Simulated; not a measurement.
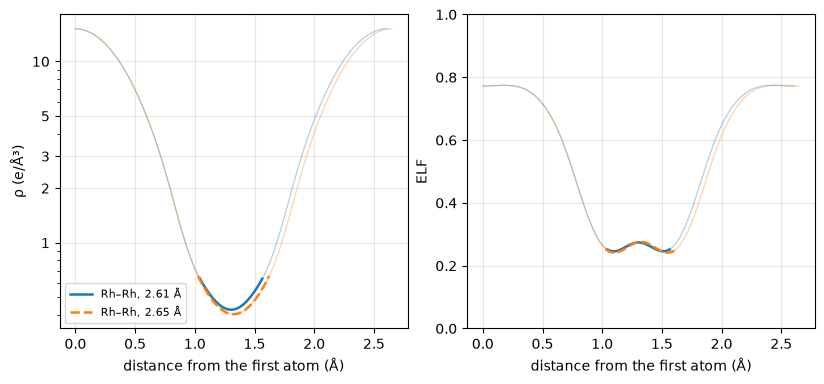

*Rh. Valence electron density and electron localisation function along straight lines between neighbouring atoms. Thin, pale parts lie inside the atomic spheres.*

Space group I4/mmm; changed on purpose from its base cell (equal xx and yy strain of -3 %, PAW files); computed pressure about 14 GPa in this cell; computed without spin polarisation.

Computed with DFT, PBEsol, PAW with the program's default frozen-core files, scalar-relativistic.

The density is the valence pseudo-density of a PAW calculation; it isn't the true density close to the nuclei.

```cif
data_structure
_symmetry_space_group_name_H-M 'P 1'
_symmetry_Int_Tables_number 1
_cell_length_a 2.6085
_cell_length_b 2.6085
_cell_length_c 3.8031
_cell_angle_alpha 90.000
_cell_angle_beta 90.000
_cell_angle_gamma 90.000
_cell_volume 25.88
loop_
_atom_site_label
_atom_site_type_symbol
_atom_site_fract_x
_atom_site_fract_y
_atom_site_fract_z
_atom_site_occupancy
Rh1 Rh 0.00000 0.00000 0.00000 1
Rh2 Rh 0.50000 0.50000 0.50000 1
```

Q: What can be read from the curves?

A: Rh–Rh (2.61 Å): ρ is about 0.43 e/Å³ halfway; the ELF is about 0.25 at the midpoint; no shared electron pair shows on this line.
Rh–Rh (2.65 Å): ρ is about 0.4 e/Å³ halfway; the ELF is about 0.30 at the midpoint; no shared electron pair shows on this line.

Run time: the run behind this took 4.7 s of wall time on one thread of Arm Neoverse V2, with a peak memory of 0.38 GiB. The command was `dft run input.yaml --threads 1 --pin off --max-ram 3072MiB --backend cpu --events-out ev --progress --plain --runs-dir out`. The host was shared with other jobs. The program was a development build.
